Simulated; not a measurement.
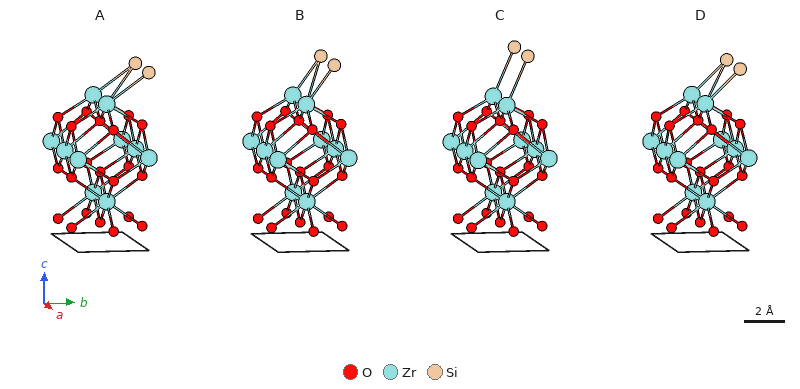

4 geometries from one constrained relaxation of a slab of composition Zr3SiO6 (cut from the Fm-3m phase), in shuffled order. A ball-and-stick model of the 2 × 1 repeat of the cell, outlined in the plane, without the vacuum, seen slightly off an axis.

Case: Si put at a hollow O-O site. The slab is the (1 0 0) face of ZrO2 with Si on it. 5 atoms are held fixed.

Level of theory: DFT r2SCAN, scalar-relativistic, plane waves, PAW. (plane-wave cutoff 500 eV; k-point mesh 7 × 7 × 1; occupations gaussian; smearing width 0.05 eV; collinear spin; dipole correction; atoms relaxed in a fixed cell; force threshold 0.03 eV/Å; at most 70 steps)

### Put them in the order of the run, from the start to the converged end.

C, B, D, A. They are steps 0, 3, 5, 10, at +0.617 eV per cell of the calculation, +0.286 eV per cell of the calculation, +0.104 eV per cell of the calculation relative to the last. The atom that moves furthest is the Si atom (1.46 Å at 60° to the normal (−c side)). By element the largest moves are Si 1.46 Å, Zr 0.07 Å, O 0.01 Å. The lattice vectors keep their values. Among the contacts that change: Si–Zr 4.607 → 3.105 Å, Si–Zr 3.841 → 3.106 Å, Si–Zr 2.877 → 3.108 Å, O–Zr 2.054 → 2.097 Å. New near contacts form, among them: Si–Zr (3.84 → 3.11 Å), Si–Zr (4.61 → 3.10 Å). Among the angles between lasting bonds that change: O–Zr–Si 99.1° → 78.3°, O–Zr–Si 134.9° → 142.3°, O–Zr–O 122.3° → 118.2°. Over 9 accepted moves (10 points after the start) the energy falls by 0.617 eV per cell of the calculation. Largest force component left free by the constraints: 0.88 eV/Å at the start, 0.014 eV/Å at the end. 1 step only repeated the SCF at the same geometry. The run took 19 min on 2 threads of Arm Neoverse V1, on a shared host, peak memory 1.5 GiB.

Limits of the set-up: the periodic images lie only 3.6 Å apart, so the values are limited by the cell's size.
